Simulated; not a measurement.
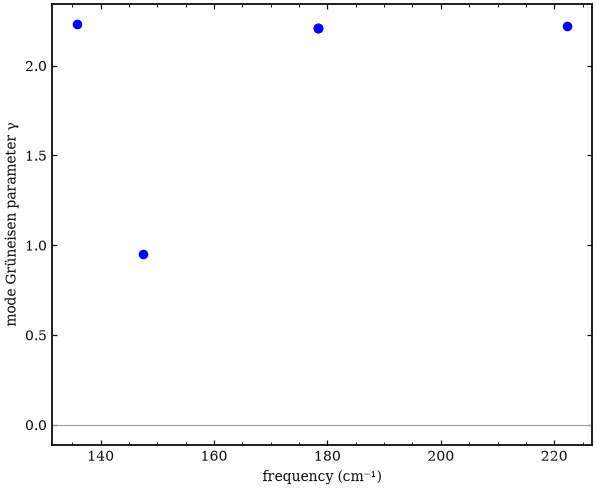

The figure shows the mode Grüneisen parameters against frequency.

How it was computed, with an electronic-structure code: mode Grüneisen parameters, minus d ln(frequency) over d ln(volume), from cells at 0.98 and 1.02 times the rest volume with shape and atoms relaxed, modes matched by rank; plane waves with PAW datasets, Γ-centred k mesh. Level: PBEsol, no spin polarisation.

Q: For which of these solids was it computed?
A. W, Im-3m (No. 229), 15.7 Å³/atom
B. Al, P6_3/mmc (No. 194), 16.3 Å³/atom
C. C, R-3m (No. 166), 9.5 Å³/atom

A: A, W: modes from 135.8 to 222.3 cm⁻¹. The others give: Al, modes from 145.4 to 312.3 cm⁻¹; C, modes from 872.7 to 1588.2 cm⁻¹.

For Al, limits of the calculation: metal sensitive to the k mesh.

For C, limits of the calculation: a crossing between the sampled k points may be missed; response not fully shown to be converged on the k mesh.

For W, limits of the calculation: levels loosely converged; metal sensitive to the k mesh.

Cost: 18 timed runs behind this took 1.2 to 87 s of wall time each (median 12 s), on one thread of AMD EPYC 9R45 (Zen 5) or Intel Xeon 6975P-C (Granite Rapids). The hosts were shared, so the times are rough. The program was a development build.
